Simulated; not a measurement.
System FeBiO3 (space group R3c, No. 161); source of the atomic positions: the geometry relaxed with DFT, PAW plane waves, pbe+U.

```cif
data_structure
_symmetry_space_group_name_H-M 'R3c:H'
_symmetry_Int_Tables_number 161
_cell_length_a 5.6378
_cell_length_b 5.6378
_cell_length_c 14.1261
_cell_angle_alpha 90.000
_cell_angle_beta 90.000
_cell_angle_gamma 120.000
_cell_volume 388.84
loop_
_atom_site_label
_atom_site_type_symbol
_atom_site_symmetry_multiplicity
_atom_site_Wyckoff_symbol
_atom_site_fract_x
_atom_site_fract_y
_atom_site_fract_z
_atom_site_occupancy
Bi1 Bi 6 a 0.00000 0.00000 0.00236 1
Fe1 Fe 6 a 0.00000 0.00000 0.22277 1
O1 O 18 b 0.10315 0.35100 0.28738 1
```

Bonds are taken as Bi–O below 2.8 Å and Fe–O below 2.4 Å. Atoms with one bond or none are removed and atoms with two bonds are replaced by edges, until no such atom is left.

Derive the underlying net.

The result is a binodal (4,6)-connected, three-periodic net: O is a 4-connected node; Bi and Fe are 6-connected nodes, in the ratio 3:2. It is the cor net, known from corundum. It is a single net, without interpenetration.

| node | links | point symbol | coordination sequence |
| --- | --- | --- | --- |
| O | 4 | 4^3.6^3 | 4 16 26 66 70 150 136 264 |
| Bi and Fe | 6 | 4^6.6^9 | 6 13 39 46 105 101 204 178 |

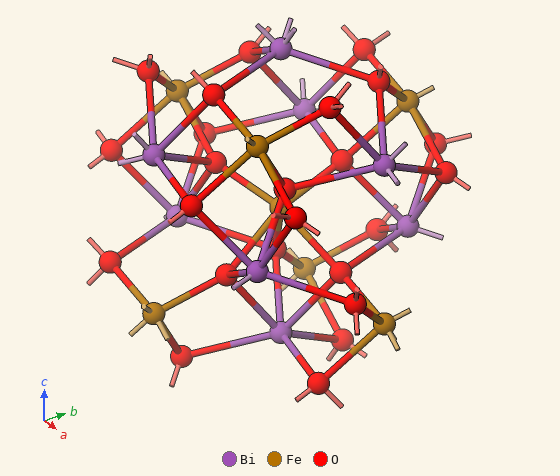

Nodes are coloured by element. Short stubs are edges that leave the cut-out.

The run behind this (10 atoms in its input) needed 8 min of wall time on 2 threads of Arm Neoverse V1, with a peak memory of 0.82 GiB. Command: `dft run input.yaml --threads 2 --pin off --max-ram 4096MiB --backend cpu --events-out ev --progress --plain --runs-dir out`. The host was shared with other jobs. The program was a development build.
